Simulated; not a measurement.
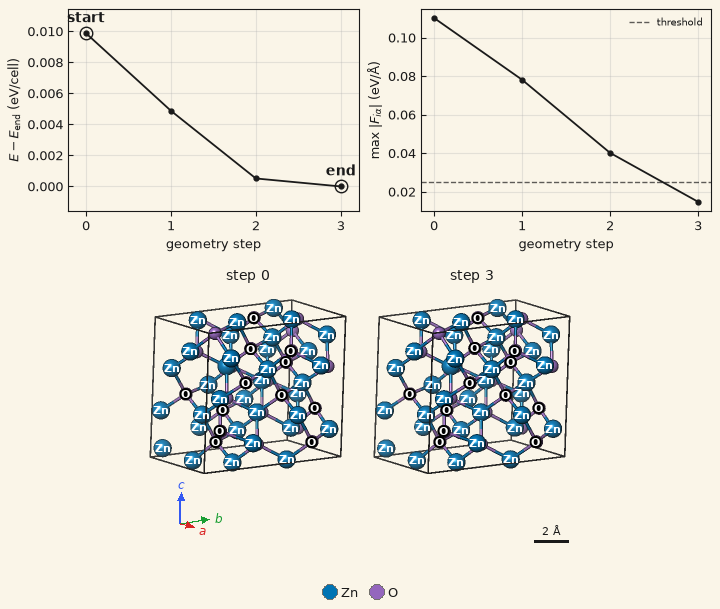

First and last geometry of a relaxation of a defect cell of composition Zn25O24 (cell charge +1), with the history of the run. Style: ball-and-stick. Shown: the cell of the calculation, slightly off an axis.

Case: Zn interstitial, charge +1, atoms relaxed at the host's cell.

Level of theory: DFT PBE, scalar-relativistic, plane waves, PAW. (plane-wave cutoff 420 eV; k-point mesh 2 × 2 × 2; occupations gaussian; smearing width 0.01 eV; mesh shifted by (0.5, 0.5, 0.5); collinear spin; atoms relaxed in a fixed cell; force threshold 0.025 eV/Å; at most 45 steps)

Read the history and describe the run.

Answer. It converged. The largest move is that of a Zn atom, 0.037 Å along [−1 −1 −1]. By element the largest moves are Zn 0.037 Å, O 0.023 Å. The cell stays as it was. Near-neighbour distances that change, for instance: O–Zn 2.439 → 2.392 Å, O–Zn 2.040 → 2.053 Å, O–Zn 2.021 → 2.032 Å, O–Zn 1.895 → 1.887 Å. Bond angles that change, for instance: Zn–O–Zn 129.7° → 131.7°. The energy falls by 9.9 meV per cell of the calculation in 3 geometry steps. The largest force component goes from 0.11 to 0.015 eV/Å. The run took 3.8 min on 4 threads of Arm Neoverse V1, with other jobs on the host, peak memory 3.1 GiB.

Limits of the set-up: the k-point mesh may be coarse for a cell with partly filled bands; the periodic images lie only 8.4 Å apart, so the values are limited by the cell's size; the cell is charged, on a uniform background, and energies carry no finite-size correction.
